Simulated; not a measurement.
AlP (space group P6_3mc, No. 186): the input geometry of an electronic-structure calculation (not necessarily at equilibrium).

```cif
data_structure
_symmetry_space_group_name_H-M 'P6_3mc'
_symmetry_Int_Tables_number 186
_cell_length_a 3.8635
_cell_length_b 3.8635
_cell_length_c 6.3414
_cell_angle_alpha 90.000
_cell_angle_beta 90.000
_cell_angle_gamma 120.000
_cell_volume 81.97
loop_
_atom_site_label
_atom_site_type_symbol
_atom_site_symmetry_multiplicity
_atom_site_Wyckoff_symbol
_atom_site_fract_x
_atom_site_fract_y
_atom_site_fract_z
_atom_site_occupancy
Al1 Al 2 b 0.33333 0.66667 0.99993 1
P1 P 2 b 0.33333 0.66667 0.62507 1
```

Bonds are taken as Al–P below 2.7 Å; no other contact counts. Atoms with one bond or none are removed and atoms with two bonds are replaced by edges, until no such atom is left.

What net does this leave?

The result is a uninodal 4-connected, three-periodic net: Al and P are 4-connected nodes. It is the lon net, known from lonsdaleite, wurtzite and tridymite. It is a single net, without interpenetration.

```tsv
node	links	point symbol	coordination sequence
Al and P	4	6^6	4 12 25 44 67 96 130 170
```

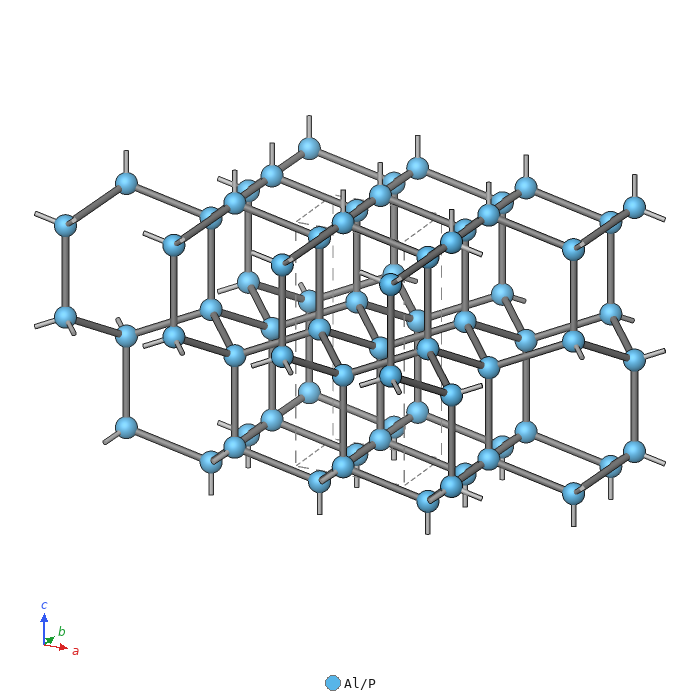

Nodes are coloured by topological kind. Edges to nodes outside the piece are drawn as stubs.

Cost: the PBEsol single point behind this (16 atoms in its input) took 2.6 s (wall time) on 4 threads (processor not recorded). Launch command: `dft run input.yaml --threads 4 --pin off --max-ram 5120MiB --backend cpu --events-out ev --progress --plain --runs-dir out`. The program was a development build.
